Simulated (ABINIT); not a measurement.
## CsPbCl3: geometry relaxation (part 4 of 4)

The same run, continued: CsPbCl3 (Pm-3m, 5 atoms in the cell); Kohn-Sham DFT of a periodic cell, PBE, unnamed-code PAW PBE default generated set, frozen core, no spin polarisation (ABINIT 10.8.3); cutoff 419.06 eV, 3×3×3 k-mesh, fermi-dirac of 0.05 eV. The structure derives from an entry of the Crystallography Open Database.

Geometry of the input (Å; fractional positions):
```
5.6050  0.0000  0.0000
0.0000  5.6050  0.0000
0.0000  0.0000  5.6050
Pb 0.5000  0.5000  0.5000
Cs 0.0000  0.0000  0.0000
Cl 0.5000  0.0000  0.5000
Cl 0.0000  0.5000  0.5000
Cl 0.5000  0.5000  0.0000
```

## Trajectory as extended XYZ, continued
```
5
Lattice="5.6834 0.0000 0.0000 0.0000 5.6834 0.0000 0.0000 0.0000 5.6834" Properties=species:S:1:pos:R:3:forces:R:3 step=4 energy=-3463.72489
Pb    2.8417    2.8417    2.8417    0.0000   0.0000   0.0000
Cs    0.0000    0.0000    0.0000    0.0000   0.0000   0.0000
Cl    2.8417    0.0000    2.8417    0.0000   0.0000   0.0000
Cl    0.0000    2.8417    2.8417    0.0000   0.0000   0.0000
Cl    2.8417    2.8417    0.0000    0.0000   0.0000   0.0000
5
Lattice="5.7156 0.0000 0.0000 0.0000 5.7156 0.0000 0.0000 0.0000 5.7156" Properties=species:S:1:pos:R:3:forces:R:3 step=5 energy=-3463.72890
Pb    2.8578    2.8578    2.8578    0.0000   0.0000   0.0000
Cs    0.0000    0.0000    0.0000    0.0000   0.0000   0.0000
Cl    2.8578    0.0000    2.8578    0.0000   0.0000   0.0000
Cl    0.0000    2.8578    2.8578    0.0000   0.0000   0.0000
Cl    2.8578    2.8578    0.0000    0.0000   0.0000   0.0000
```

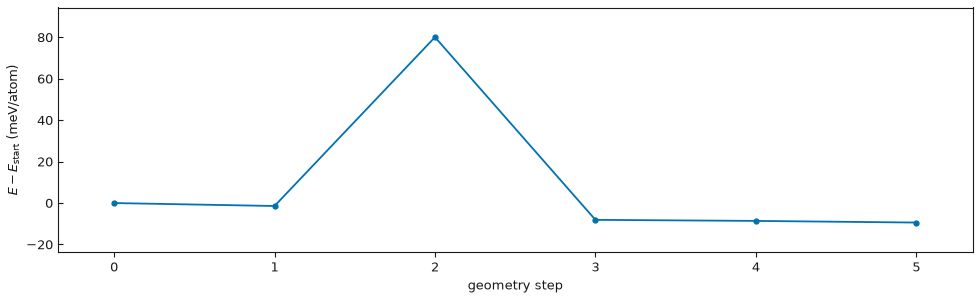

Figure 1. Progress of the relaxation, step by step (steps are counted from 0).

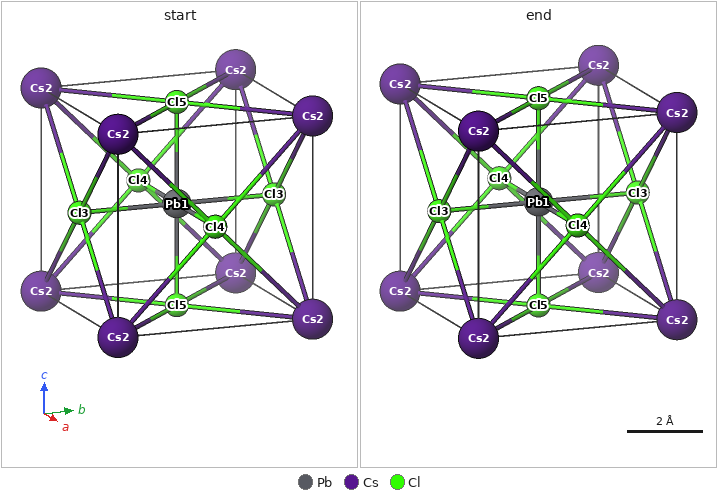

Figure 2. Before (left) and after (right) the relaxation, at one scale (ball-and-stick view of the cell of the calculation, seen slightly off an axis). The atoms keep their places relative to the cell (all moves are under 0.005 Å). The drawn cell changes as follows: a = b = c 5.605 → 5.716 Å (+2.0 %); the volume changes by +6.0 %. Among the contacts that change: Cs2–Cl3 3.963 → 4.042 Å, Pb1–Cl3 2.803 → 2.858 Å. The space group stays Pm-3m (No. 221). Over 5 geometry steps the energy falls by 9.4 meV per atom. All forces vanish by symmetry, so only the cell relaxes. (Atoms are counted from 1 in the order of the input.)

Run time: the PBE cell relaxation behind this (5 atoms in its input) took 5.3 min of wall time on one thread of Arm Neoverse V2. The command was `abinit run.abi > log 2>&1`. The host was shared, so the time is rough.
